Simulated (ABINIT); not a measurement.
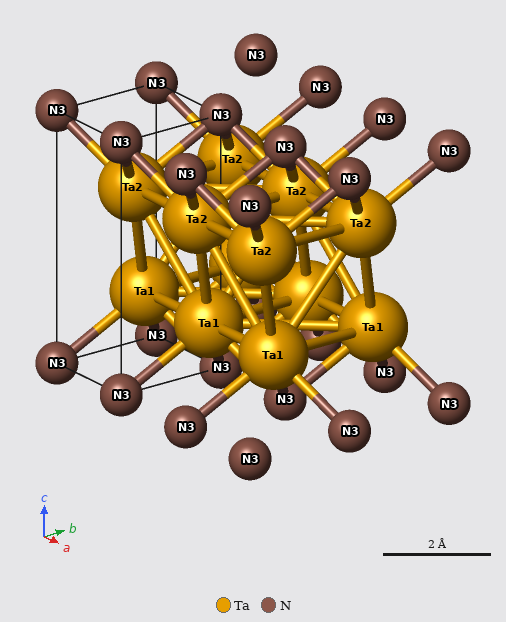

Fig. 1: The starting structure (ball-and-stick view of the cell of the calculation, repeated 3 × 2 × 1, seen slightly off an axis; atoms are numbered from 1 in the order of the input). An atom can appear more than once, as a periodic image. Near neighbours in the periodic cell (some may lie outside the picture): Ta has 3 N at 2.18 Å and 12 Ta at 2.99 to 3.11 Å; N has 6 Ta at 2.18 Å.

Geometry relaxation, with input and output: Ta2N (part 1 of 3)

The run: geometry relaxation of Ta2N (P-3m1, 3 atoms in the cell). Method and program: Kohn-Sham DFT of a periodic cell, PBE, JTH PAW PBE v2.0, no spin polarisation (ABINIT 10.8.3).

The structure derives from a Materials Project entry.

### Input
```
pp_dirpath "./"
pseudos "Ta.GGA_PBE-JTH.xml, N.GGA_PBE-JTH.xml"

acell 3*1.0
rprim
     5.8824557102     0.0000000000     0.0000000000
    -2.9412278551     5.0943560816     0.0000000000
     0.0000000000     0.0000000000     9.2026657605
ntypat 2
znucl 73 7
natom 3
typat 1 1 2
xred
     0.3333333333     0.6666666667     0.2547110000
     0.6666666667     0.3333333333     0.7452890000
     0.0000000000     0.0000000000     0.0000000000
chkprim 0
chksymtnons 0
tolsym 1.0e-6

ecut 707.496042 eV
pawecutdg 48.0
pawxcdev 0

kptopt 1
ngkpt 8 8 5
nshiftk 1
shiftk 0.0 0.0 0.0

ixc 11

nband 20
occopt 3
tsmear 0.05 eV

nstep 100
tolvrs 1.0e-9

iomode 3
prtwf 0
prtden 0
prteig 0
prtebands 0

ionmov 2
ntime 60
tolmxf 0.0002
optcell 2
dilatmx 1.08
ecutsm 0.5
strtarget 3*-1.699465e-04 3*0.0
```

Hardware: 1 thread of Arm Neoverse V2, 24 GiB of memory available, shared host.

Launched with:
```bash
abinit run.abi > log 2>&1
```

### Output
```
.Version 10.8.3 of ABINIT
 Symmetries : space group P-3 m 1 (#164); Bravais hP (primitive hexag.)
================================================================================
 Values of the parameters that define the memory need of the present run
     intxc =       0    ionmov =       2      iscf =      17    lmnmax =      18
     lnmax =       6     mgfft =      48  mpssoang =       3    mqgrid =    3100
     natom =       3  nloc_mem =       2    nspden =       1   nspinor =       1
    nsppol =       1      nsym =      12    n1xccc =       1    ntypat =       2
    occopt =       3   xclevel =       2
       mpw =        2243          nfft =       43200          nkpt =          40
 PAW method is used; the additional fine FFT grid is defined by:
   mgfftf=        64    nfftf =    102400
================================================================================
================================================================================

--------------------------------------------------------------------------------
------------- Echo of variables that govern the present computation ------------
--------------------------------------------------------------------------------
 -outvars: echo values of preprocessed input variables --------
            acell      1.0000000000E+00  1.0000000000E+00  1.0000000000E+00 Bohr
              amu      1.80947900E+02  1.40067400E+01
          chkprim           0
      chksymtnons           0
          dilatmx      1.08000000E+00
             ecut      2.60000000E+01 Hartree
           ecutsm      5.00000000E-01 Hartree
           ionmov           2
              ixc          11
         kptrlatt        8    0    0      0    8    0      0    0    5
          kptrlen      4.60133288E+01
            natom           3
            nband          20
            ngfft          30      30      48
          ngfftdg          40      40      64
             nkpt          40
            nstep         100
             nsym          12
            ntime          60
           ntypat           2
           occopt           3
          optcell           2
        pawecutdg      4.80000000E+01 Hartree
         pawxcdev           0
           prtden           0
        prtebands           0
           prteig           0
            prtwf           0
            rprim      5.8824557102E+00  0.0000000000E+00  0.0000000000E+00
                      -2.9412278551E+00  5.0943560816E+00  0.0000000000E+00
                       0.0000000000E+00  0.0000000000E+00  9.2026657605E+00
          spgroup         164
        strtarget     -1.69946500E-04 -1.69946500E-04 -1.69946500E-04
                       0.00000000E+00  0.00000000E+00  0.00000000E+00
           tolmxf      2.00000000E-04
           tolsym      1.00000000E-06
           tolvrs      1.00000000E-09
           tsmear      1.83746611E-03 Hartree
            typat      1  1  2
           useylm           1
           xangst     -1.8432527018E-17  1.7972114272E+00  1.2404020701E+00
                       1.5564307519E+00  8.9860571359E-01  3.6294389266E+00
                       0.0000000000E+00  0.0000000000E+00  0.0000000000E+00
            xcart     -3.4832427872E-17  3.3962373877E+00  2.3440201985E+00
                       2.9412278551E+00  1.6981186939E+00  6.8586455620E+00
                       0.0000000000E+00  0.0000000000E+00  0.0000000000E+00
             xred      3.3333333333E-01  6.6666666667E-01  2.5471100000E-01
                       6.6666666667E-01  3.3333333333E-01  7.4528900000E-01
                       0.0000000000E+00  0.0000000000E+00  0.0000000000E+00
            znucl       73.00000    7.00000

================================================================================

 chkinp: Checking input parameters for consistency.

================================================================================
== DATASET  1 ==================================================================

--- !DatasetInfo
iteration_state: {dtset: 1, }
dimensions: {natom: 3, nkpt: 40, mband: 20, nsppol: 1, nspinor: 1, nspden: 1, mpw: 2243, }
cutoff_energies: {ecut:  26.0, pawecutdg:  48.0, }
electrons: {nelect:   3.10000000E+01, charge:   0.00000000E+00, occopt:   3.00000000E+00, tsmear:   1.83746611E-03, }
meta: {optdriver: 0, ionmov: 2, optcell: 2, iscf: 17, paral_kgb: 0, }
...

 Exchange-correlation functional for the present dataset will be:
  GGA: Perdew-Burke-Ernzerhof functional - ixc=11
  J.P.Perdew, K.Burke, M.Ernzerhof, PRL 77, 3865 (1996)

 Real(R)+Recip(G) space primitive vectors, cartesian coordinates (Bohr,Bohr^-1):
 R(1)=  5.8824557  0.0000000  0.0000000  G(1)=  0.1699970  0.0981478  0.0000000
 R(2)= -2.9412279  5.0943561  0.0000000  G(2)=  0.0000000  0.1962957  0.0000000
 R(3)=  0.0000000  0.0000000  9.2026658  G(3)=  0.0000000  0.0000000  0.1086642
 Unit cell volume ucvol=  2.7577927E+02 bohr^3
 Angles (23,13,12)=  9.00000000E+01  9.00000000E+01  1.20000000E+02 degrees

 Coarse grid specifications (used for wave-functions):

 getcut: wavevector=  0.0000  0.0000  0.0000  ngfft=  30  30  48
         ecut(hartree)=     30.326   => boxcut(ratio)=   2.05877

 Fine grid specifications (used for densities):

 getcut: wavevector=  0.0000  0.0000  0.0000  ngfft=  40  40  64
         ecut(hartree)=     55.987   => boxcut(ratio)=   2.01879

--- Pseudopotential description ------------------------------------------------
- pspini: atom type   1  psp file is ./Ta.GGA_PBE-JTH.xml
 Pseudopotential format is: paw10
 basis_size (lnmax)=  6 (lmn_size= 18), orbitals=   0   0   1   1   2   2
 Spheres core radius: rc_sph= 2.41973345
 Shapefunction is SIN type: shapef(r)=[sin(pi*r/rshp)/(pi*r/rshp)]**2
 Radius for shape functions =  2.11065461
 Compensation charge density is not taken into account in XC energy/potential

- pspini: atom type   2  psp file is ./N.GGA_PBE-JTH.xml
 Pseudopotential format is: paw10
 basis_size (lnmax)=  4 (lmn_size=  8), orbitals=   0   0   1   1
 Spheres core radius: rc_sph= 1.20497474
 Shapefunction is SIN type: shapef(r)=[sin(pi*r/rshp)/(pi*r/rshp)]**2
 Radius for shape functions =  1.00243812
 Compensation charge density is not taken into account in XC energy/potential

   4.86425833E+03                                ecore*ucvol(ha*bohr**3)
--------------------------------------------------------------------------------

================================================================================

=== [ionmov= 2] Broyden-Fletcher-Goldfarb-Shanno method (forces)
================================================================================

--- Iteration: ( 1/60) Internal Cycle: (1/1)
--------------------------------------------------------------------------------

---SELF-CONSISTENT-FIELD CONVERGENCE--------------------------------------------

--- !BeginCycle
iteration_state: {dtset: 1, itime: 1, icycle: 1, }
solver: {iscf: 17, nstep: 100, nline: 4, wfoptalg: 10, }
tolerances: {tolvrs: 1.00E-09, }
...

     iter   Etot(hartree)      deltaE(h)  residm     nres2
 ETOT  1  -122.42569995267    -1.224E+02 1.341E+01 2.595E+01
 ETOT  2  -128.41323297896    -5.988E+00 1.054E-01 1.654E+02
 ETOT  3  -128.18273737452     2.305E-01 6.465E-02 6.409E+01
 ETOT  4  -128.08175721318     1.010E-01 1.887E-02 9.117E+00
 ETOT  5  -128.12165720606    -3.990E-02 9.099E-03 2.969E+01
 ETOT  6  -128.05813124511     6.353E-02 1.356E-02 4.661E+00
 ETOT  7  -128.06180509886    -3.674E-03 7.560E-03 3.392E-01
 ETOT  8  -128.06185223497    -4.714E-05 1.670E-03 1.765E-01
 ETOT  9  -128.06225715152    -4.049E-04 3.056E-03 3.844E-01
 ETOT 10  -128.06171838738     5.388E-04 2.371E-03 7.672E-02
 ETOT 11  -128.06172675269    -8.365E-06 2.699E-03 4.521E-02
 ETOT 12  -128.06172505724     1.695E-06 1.570E-03 4.254E-02
 ETOT 13  -128.06168905617     3.600E-05 1.492E-03 1.483E-02
 ETOT 14  -128.06167161027     1.745E-05 5.457E-04 4.972E-04
 ETOT 15  -128.06167159859     1.168E-08 1.090E-03 1.149E-04
 ETOT 16  -128.06167148993     1.087E-07 3.244E-04 1.490E-05
 ETOT 17  -128.06167148790     2.030E-09 5.848E-04 9.080E-06
 ETOT 18  -128.06167147772     1.018E-08 1.445E-04 1.470E-06
 ETOT 19  -128.06167147616     1.556E-09 2.490E-04 1.449E-07
 ETOT 20  -128.06167147605     1.155E-10 9.235E-05 5.287E-08
 ETOT 21  -128.06167147602     2.458E-11 1.422E-04 8.682E-09
 ETOT 22  -128.06167147602     4.832E-12 7.503E-05 9.602E-10

 At SCF step   22       nres2   =  9.60E-10 < tolvrs=  1.00E-09 =>converged.

 Cartesian components of stress tensor (hartree/bohr^3)
  sigma(1 1)=  4.67666696E-05  sigma(3 2)=  0.00000000E+00
  sigma(2 2)=  4.67666713E-05  sigma(3 1)=  0.00000000E+00
  sigma(3 3)=  3.83362851E-05  sigma(2 1)=  0.00000000E+00

--- !ResultsGS
iteration_state: {dtset: 1, itime: 1, icycle: 1, }
comment   : Summary of ground state results
lattice_vectors:
- [  5.8824557,   0.0000000,   0.0000000, ]
- [ -2.9412279,   5.0943561,   0.0000000, ]
- [  0.0000000,   0.0000000,   9.2026658, ]
lattice_lengths: [   5.88246,    5.88246,    9.20267, ]
lattice_angles: [ 90.000,  90.000, 120.000, ] # degrees, (23, 13, 12)
lattice_volume:   2.7577927E+02
convergence: {deltae:  4.832E-12, res2:  9.602E-10, residm:  7.503E-05, diffor: null, }
etotal    :  -1.28061671E+02
entropy   :   0.00000000E+00
fermie    :   1.39790041E-01
cartesian_stress_tensor: # hartree/bohr^3
- [  4.67666696E-05,   0.00000000E+00,   0.00000000E+00, ]
- [  0.00000000E+00,   4.67666713E-05,   0.00000000E+00, ]
- [  0.00000000E+00,   0.00000000E+00,   3.83362851E-05, ]
pressure_GPa:  -1.2932E+00
xred      :
- [  3.3333E-01,   6.6667E-01,   2.5471E-01, Ta]
- [  6.6667E-01,   3.3333E-01,   7.4529E-01, Ta]
- [  0.0000E+00,   0.0000E+00,   0.0000E+00,  N]
cartesian_forces: # hartree/bohr
- [ -1.52580564E-28,   1.23329401E-28,  -2.27119743E-03, ]
- [  1.22064451E-28,  -1.40947887E-28,   2.27119743E-03, ]
- [  3.05161127E-29,   1.76184859E-29,  -2.89120579E-19, ]
force_length_stats: {min:   2.89120579E-19, max:   2.27119743E-03, mean:   1.51413162E-03, }
...

 Integrated electronic density in atomic spheres:
 ------------------------------------------------
 Atom  Sphere_radius  Integrated_density
    1        2.41973         10.61462097
    2        2.41973         10.61462097
    3        1.20497          2.58914146

---OUTPUT-----------------------------------------------------------------------

 Cartesian coordinates (xcart) [bohr]
 -3.48324278716857E-17  3.39623738773333E+00  2.34402019852272E+00
  2.94122785510000E+00  1.69811869386667E+00  6.85864556197728E+00
  0.00000000000000E+00  0.00000000000000E+00  0.00000000000000E+00
 Reduced coordinates (xred)
  3.33333333333333E-01  6.66666666666667E-01  2.54711000000000E-01
  6.66666666666667E-01  3.33333333333333E-01  7.45289000000000E-01
  0.00000000000000E+00  0.00000000000000E+00  0.00000000000000E+00
 Cartesian forces (fcart) [Ha/bohr]; max,rms= 2.27120E-03 1.07065E-03 (free atoms)
 -1.52580563617641E-28  1.23329401270546E-28 -2.27119742855449E-03
  1.22064450894113E-28 -1.40947887166338E-28  2.27119742855449E-03
  3.05161127235283E-29  1.76184858957922E-29 -2.89120579329468E-19
 Gradient of E wrt nuclear positions in reduced coordinates (gred)
  8.97548407718129E-28 -1.07705808926175E-27  2.09010708110941E-02
 -7.18038726174503E-28  1.07705808926175E-27 -2.09010708110941E-02
 -1.79509681543626E-28 -3.54398876843956E-45  2.66068005605122E-18
 Scale of Primitive Cell (acell) [bohr]
  1.00000000000000E+00  1.00000000000000E+00  1.00000000000000E+00
 Real space primitive translations (rprimd) [bohr]
  5.88245571020000E+00  0.00000000000000E+00  0.00000000000000E+00
 -2.94122785510000E+00  5.09435608160000E+00  0.00000000000000E+00
  0.00000000000000E+00  0.00000000000000E+00  9.20266576050000E+00
 Unitary Cell Volume (ucvol) [Bohr^3]=  2.75779266711069E+02
 Angles (23,13,12)= [degrees]
  9.00000000000000E+01  9.00000000000000E+01  1.20000000000341E+02
 Lengths [Bohr]
  5.88245571020000E+00  5.88245571013935E+00  9.20266576050000E+00
 Stress tensor in cartesian coordinates (strten) [Ha/bohr^3]
  4.67666695565389E-05  0.00000000000000E+00  0.00000000000000E+00
  0.00000000000000E+00  4.67666713162840E-05  0.00000000000000E+00
  0.00000000000000E+00  0.00000000000000E+00  3.83362851366364E-05
 Total energy (etotal) [Ha]= -1.28061671476019E+02

--- Iteration: ( 2/60) Internal Cycle: (1/1)
--------------------------------------------------------------------------------

---SELF-CONSISTENT-FIELD CONVERGENCE--------------------------------------------

--- !BeginCycle
iteration_state: {dtset: 1, itime: 2, icycle: 1, }
solver: {iscf: 17, nstep: 100, nline: 4, wfoptalg: 10, }
tolerances: {tolvrs: 1.00E-09, }
...

     iter   Etot(hartree)      deltaE(h)  residm     nres2
 ETOT  1  -128.06348603093    -1.281E+02 2.173E+01 1.163E+00
 ETOT  2  -128.06159164215     1.894E-03 4.754E-02 1.122E-01
 ETOT  3  -128.06143735984     1.543E-04 1.557E-02 3.492E-02
 ETOT  4  -128.06141002249     2.734E-05 2.313E-03 3.039E-03
 ETOT  5  -128.06141306189    -3.039E-06 1.495E-04 2.206E-04
 ETOT  6  -128.06141325885    -1.970E-07 4.247E-05 1.647E-05
 ETOT  7  -128.06141325190     6.945E-09 4.747E-05 5.328E-07
 ETOT  8  -128.06141325966    -7.761E-09 2.720E-05 1.276E-07
 ETOT  9  -128.06141325947     1.939E-10 3.480E-05 8.001E-09
 ETOT 10  -128.06141325954    -7.503E-11 1.936E-05 3.209E-09
 ETOT 11  -128.06141325954     1.137E-12 2.570E-05 4.859E-10

 At SCF step   11       nres2   =  4.86E-10 < tolvrs=  1.00E-09 =>converged.

 Cartesian components of stress tensor (hartree/bohr^3)
  sigma(1 1)= -1.46216963E-04  sigma(3 2)=  0.00000000E+00
  sigma(2 2)= -1.46216961E-04  sigma(3 1)=  0.00000000E+00
  sigma(3 3)= -1.51051496E-04  sigma(2 1)=  0.00000000E+00
```
